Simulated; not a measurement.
## What a change does: single-point calculation on NiSi2

System: NiSi2 (Cmm2, 12 atoms in the cell).
Method of run A: DFT PBE, scalar-relativistic, plane waves, PAW, no spin polarisation.

The structure derives from an entry of the Crystallography Open Database. Text and figures count atoms from 1; the logs count them from 0 in places.

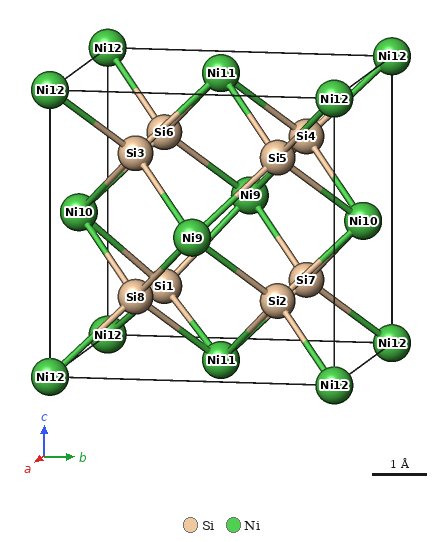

**Figure 1.** The input geometry (ball-and-stick view of the cell of the calculation, seen slightly off an axis; atoms are numbered from 1 in the order of the input).

Input file, run A:
```yaml
crystal:
  lattice:
    - [5.4468258007, 0.0, 0.0]
    - [0.0, -5.4468258007, 0.0]
    - [0.0, 0.0, -5.4468258007]
  atoms:
    - { symbol: Si, position: [0.25, 0.25, 0.2132813666] }
    - { symbol: Si, position: [0.75, 0.75, 0.25] }
    - { symbol: Si, position: [0.75, 0.25, 0.75] }
    - { symbol: Si, position: [0.25, 0.75, 0.75] }
    - { symbol: Si, position: [0.75, 0.75, 0.75] }
    - { symbol: Si, position: [0.25, 0.25, 0.75] }
    - { symbol: Si, position: [0.25, 0.75, 0.25] }
    - { symbol: Si, position: [0.75, 0.25, 0.25] }
    - { symbol: Ni, position: [0.0, 0.5, 0.5] }
    - { symbol: Ni, position: [0.5, 0.0, 0.5] }
    - { symbol: Ni, position: [0.5, 0.5, 0.0] }
    - { symbol: Ni, position: [0.0, 1.0, 1.0] }
basis:
  ecutwfc: 420
kpoints:
  mp_grid: { grid: [10, 10, 10] }
hamiltonian:
  xc: pbe
scf:
  occupations: { method: gaussian, width: 0.15 }
output:
  forces: true
  stress: true
  eigenvalues: true
```

Launched with:
```bash
dft run input.yaml --threads 1 --pin off --max-ram 2560MiB --backend cpu --events-out ev --progress --plain --runs-dir out
```

Hardware: 1 thread of Intel Xeon (Sapphire Rapids), 32 GiB of memory available, shared host.

Output, shortened to warnings, some set-up lines, iterations and results (run A):
```
Basis set: ecut = 420 eV, 3119 PW (Γ), exchange–correlation on 80×80×80 points (8 copies of the dense FFT grid, shifted against one another)
Symmetry: 4 space group operations
k-points: 186 of 1000 (time reversal used)
Initial density: superposition of atomic densities (neutral atoms: chi_scale 0, normalization atom), corrected by the library's trained network
[...]
SCF iter   1: F=—  HF=-28449.460674 eV  |F-HF|=—  |Δ(HF+E_count)|=         —  Δρ=9.38e-3  dr2=1.03e-1  ethr=1.77e-3  ⟨swp⟩=8.1  Hψ=51631  notcnv=0
SCF iter   2: F=—  HF=-28449.451781 eV  |F-HF|=—  |Δ(HF+E_count)|=   8.89e-3  Δρ=4.04e-3  dr2=2.28e-2  ethr=9.90e-5  ⟨swp⟩=1.1  Hψ=14061  notcnv=0  defer=9
SCF iter   3: F=—  HF=-28449.449572 eV  |F-HF|=—  |Δ(HF+E_count)|=   2.21e-3  Δρ=6.80e-4  dr2=4.89e-4  ethr=2.19e-5  ⟨swp⟩=2.2  Hψ=15478  notcnv=0  defer=9
SCF iter   4: F=—  HF=-28449.449741 eV  |F-HF|=—  |Δ(HF+E_count)|=   1.69e-4  Δρ=2.26e-4  dr2=1.41e-4  ethr=4.70e-7  ⟨swp⟩=2.0  Hψ=20263  notcnv=0  defer=9
SCF iter   5: F=—  HF=-28449.449799 eV  |F-HF|=—  |Δ(HF+E_count)|=   5.77e-5  Δρ=2.88e-4  dr2=9.82e-5  ethr=1.35e-7  ⟨swp⟩=2.0  Hψ=17854  notcnv=0  defer=9
SCF iter   6: F=—  HF=-28449.449919 eV  |F-HF|=—  |Δ(HF+E_count)|=   1.20e-4  Δρ=4.54e-5  dr2=5.60e-6  ethr=9.44e-8  ⟨swp⟩=2.3  Hψ=15461  notcnv=0  defer=9
SCF iter   7: F=—  HF=-28449.449922 eV  |F-HF|=—  |Δ(HF+E_count)|=   2.87e-6  Δρ=5.21e-5  dr2=2.88e-6  ethr=5.38e-9  ⟨swp⟩=2.0  Hψ=17982  notcnv=0  defer=9
SCF iter   8: F=-28449.449922 eV  HF=-28449.449922 eV  |F-HF|=2.84e-8  |Δ(HF+E_count)|=   6.31e-8  Δρ=7.39e-6  dr2=5.74e-8  ethr=9.62e-11  ⟨swp⟩=9.5  Hψ=61066  notcnv=0
SCF 1 converged in 8 iterations: F = -28449.449922 eV  dr2 = 5.74e-8
SCF converged after 8 iterations
Free energy (F): -28449.449922 eV
Harris-Foulkes:  -28449.449922 eV  (|F-HF|=2.84e-8)
Internal energy: -28449.406985 eV  (E = F + TS)
E sigma→0 (E₀):  -28449.428454 eV
Entropy (-TS):   -0.042937 eV (-3.578 meV/atom)
Fermi energy:    12.859334 eV
--- Per-component energies (eV) ---
  E_band       = -1407.046392
  E_kinetic    = 1477.207365
  E_local      = -19747.344957  (includes V_loc(G=0)·N_el)
  E_nonlocal   = 2718.895267
  E_hartree    = 8535.734122
  E_xc         = -795.268967
  E_vxc        = -831.494971  (∫ρ·V_xc dr)
  E_paw        = -10605.984233  (= ΣΔE_a)
  E_vpaw       = -2095.796363  (= ΣTr[D̂ρ^β])
  E_aug_tail   = 0.002279  (compensation charges beyond the density's cutoff)
  E_ewald      = -10032.647862
  E_smearing   = -0.042937  (= −TS)
  E_closure    = -0.000000  (closes the sum)
  Σ components = -28449.449922   (vs F -28449.449922, Δ=0.00e0)
--- Forces (eV/Å), atoms counted from 1 ---
  atom   1  Si    -0.00000000    -0.00000000    -1.84145453
  atom   2  Si     0.00000000    -0.00000000    -0.08640345
  atom   3  Si    -0.00000000    -0.00000000     0.19106465
  atom   4  Si     0.00000000    -0.00000000     0.19106465
  atom   5  Si     0.00000000     0.00000000     0.13695990
  atom   6  Si     0.00000000     0.00000000     0.70851869
  atom   7  Si    -0.00000000     0.00000000    -0.09918098
  atom   8  Si     0.00000000     0.00000000    -0.09918098
  atom   9  Ni     0.17866515     0.17866515     0.17873517
  atom  10  Ni    -0.17866515    -0.17866515     0.17873517
  atom  11  Ni     0.32879874    -0.32879874     0.27057272
  atom  12  Ni    -0.32879874     0.32879874     0.27057272
  max |Σ_I F_I| component: 3.75e-6 eV/Å
--- Stress (GPa, compression-positive) ---
        0.258588      -1.359869       0.000000
       -1.359869       0.258588      -0.000000
        0.000000       0.000000       0.586625
  P = ⅓ Tr σ = 0.3679 GPa (3.679 kbar)
```

Run B used a changed input.

The two runs side by side:

| quantity | run A | run B |
| --- | --- | --- |
| outcome | converged | converged |
| free energy per atom (eV) | −2370.7875 | −2370.7679 |
| energy per atom, smearing taken to zero (eV) | −2370.7857 | −2370.7661 |
| gap on the mesh (eV) | 0.00 | 0.00 |
| pressure (GPa) | 0.37 | 1.06 |
| largest force (eV/Å) | 1.841 | 2.869 |
| SCF iterations | 8 | 8 |
| irreducible k-points | 186 | 186 |
| plane waves at Γ | 3119 | 3119 |
| wall time (shared host) | 2 min | 2 min |

What was changed in the input?

The change (lines with − go, lines with + come):
```diff
-    - { symbol: Si, position: [0.25, 0.25, 0.2132813666] }
+    - { symbol: Si, position: [0.25, 0.25, 0.3050779502] }
```

With the same functional and potentials, run B lies 19.5 meV per atom higher. The pressure goes from 0.37 to 1.06 GPa. The largest force goes from 1.841 to 2.869 eV/Å. The number of SCF iterations is the same.

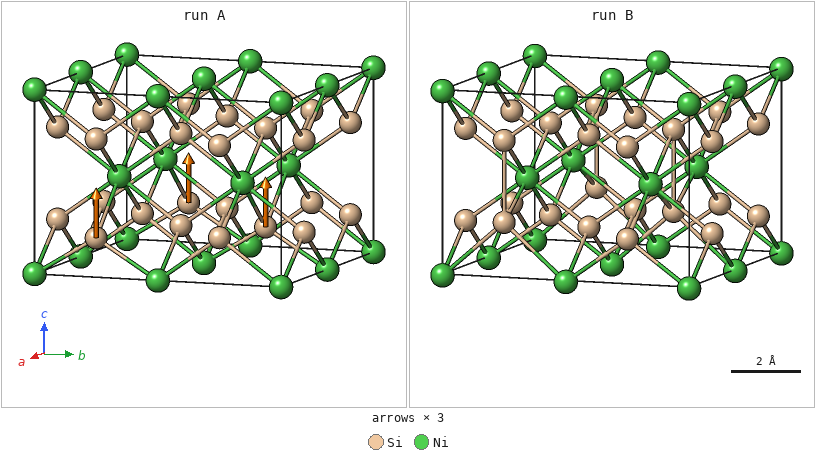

**Figure 2.** The two input geometries at one scale (ball-and-stick view of the cell 2 times as large as that of the calculation, set on its symmetry axes, seen slightly off an axis). The orange arrows on the first give the shifts of the atoms relative to the cell, magnified 3 times. The atom that moves furthest is a Si atom (0.50 Å). Ni stays in place. The lattice vectors keep their values. Among the contacts that change: Si–Si 2.923 → 2.423 Å, Si–Si 2.523 → 3.023 Å, Ni–Si 2.249 → 2.544 Å, Ni–Si 2.479 → 2.199 Å.

Output, shortened to warnings, some set-up lines, iterations and results (run B):
```
Basis set: ecut = 420 eV, 3119 PW (Γ), exchange–correlation on 80×80×80 points (8 copies of the dense FFT grid, shifted against one another)
Symmetry: 4 space group operations
k-points: 186 of 1000 (time reversal used)
Initial density: superposition of atomic densities (neutral atoms: chi_scale 0, normalization atom), corrected by the library's trained network
[...]
SCF iter   1: F=—  HF=-28449.224949 eV  |F-HF|=—  |Δ(HF+E_count)|=         —  Δρ=8.88e-3  dr2=9.39e-2  ethr=1.77e-3  ⟨swp⟩=8.3  Hψ=52089  notcnv=0
SCF iter   2: F=—  HF=-28449.217120 eV  |F-HF|=—  |Δ(HF+E_count)|=   7.83e-3  Δρ=3.99e-3  dr2=2.26e-2  ethr=9.03e-5  ⟨swp⟩=1.2  Hψ=14140  notcnv=0  defer=2
SCF iter   3: F=—  HF=-28449.215006 eV  |F-HF|=—  |Δ(HF+E_count)|=   2.11e-3  Δρ=8.14e-4  dr2=7.64e-4  ethr=2.17e-5  ⟨swp⟩=2.3  Hψ=15846  notcnv=0  defer=2
SCF iter   4: F=—  HF=-28449.215157 eV  |F-HF|=—  |Δ(HF+E_count)|=   1.52e-4  Δρ=2.48e-4  dr2=1.92e-4  ethr=7.35e-7  ⟨swp⟩=2.1  Hψ=19410  notcnv=0  defer=2
SCF iter   5: F=—  HF=-28449.215213 eV  |F-HF|=—  |Δ(HF+E_count)|=   5.56e-5  Δρ=3.34e-4  dr2=1.41e-4  ethr=1.84e-7  ⟨swp⟩=2.0  Hψ=17964  notcnv=0  defer=2
SCF iter   6: F=—  HF=-28449.215212 eV  |F-HF|=—  |Δ(HF+E_count)|=   7.59e-7  Δρ=5.71e-5  dr2=7.70e-6  ethr=1.36e-7  ⟨swp⟩=2.3  Hψ=15349  notcnv=0  defer=2
SCF iter   7: F=—  HF=-28449.215343 eV  |F-HF|=—  |Δ(HF+E_count)|=   1.31e-4  Δρ=9.39e-5  dr2=8.54e-6  ethr=7.40e-9  ⟨swp⟩=2.0  Hψ=20437  notcnv=0  defer=2
SCF iter   8: F=-28449.215342 eV  HF=-28449.215342 eV  |F-HF|=2.53e-8  |Δ(HF+E_count)|=   7.07e-7  Δρ=6.29e-6  dr2=8.61e-8  ethr=9.62e-11  ⟨swp⟩=9.8  Hψ=63735  notcnv=0
SCF 1 converged in 8 iterations: F = -28449.215342 eV  dr2 = 8.61e-8
SCF converged after 8 iterations
Free energy (F): -28449.215342 eV
Harris-Foulkes:  -28449.215342 eV  (|F-HF|=2.53e-8)
Internal energy: -28449.171831 eV  (E = F + TS)
E sigma→0 (E₀):  -28449.193587 eV
Entropy (-TS):   -0.043511 eV (-3.626 meV/atom)
Fermi energy:    12.853215 eV
--- Per-component energies (eV) ---
  E_band       = -1407.744760
  E_kinetic    = 1477.914826
  E_local      = -19754.633569  (includes V_loc(G=0)·N_el)
  E_nonlocal   = 2719.635116
  E_hartree    = 8538.704251
  E_xc         = -795.449434
  E_vxc        = -831.714501  (∫ρ·V_xc dr)
  E_paw        = -10606.321971  (= ΣΔE_a)
  E_vpaw       = -2096.343077  (= ΣTr[D̂ρ^β])
  E_aug_tail   = 0.002284  (compensation charges beyond the density's cutoff)
  E_ewald      = -10029.023335
  E_smearing   = -0.043511  (= −TS)
  E_closure    = 0.000000  (closes the sum)
  Σ components = -28449.215342   (vs F -28449.215342, Δ=0.00e0)
--- Forces (eV/Å), atoms counted from 1 ---
  atom   1  Si     0.00000000    -0.00000000     2.86887051
  atom   2  Si     0.00000000    -0.00000000     0.12601620
  atom   3  Si    -0.00000000    -0.00000000    -0.28261625
  atom   4  Si     0.00000000    -0.00000000    -0.28261625
  atom   5  Si     0.00000000     0.00000000    -0.20073433
  atom   6  Si    -0.00000000     0.00000000    -1.22540461
  atom   7  Si     0.00000000     0.00000000     0.14147095
  atom   8  Si     0.00000000     0.00000000     0.14147095
  atom   9  Ni    -0.55157373    -0.55157373    -0.41959071
  atom  10  Ni     0.55157373     0.55157373    -0.41959071
  atom  11  Ni    -0.21632175     0.21632175    -0.22364485
  atom  12  Ni     0.21632175    -0.21632175    -0.22364485
  max |Σ_I F_I| component: 1.39e-5 eV/Å
--- Stress (GPa, compression-positive) ---
        0.802787       2.066195       0.000000
        2.066195       0.802787       0.000000
        0.000000       0.000000       1.588128
  P = ⅓ Tr σ = 1.0646 GPa (10.646 kbar)
```

For both runs: The run has no spin polarisation, so a magnetic state may lie lower.
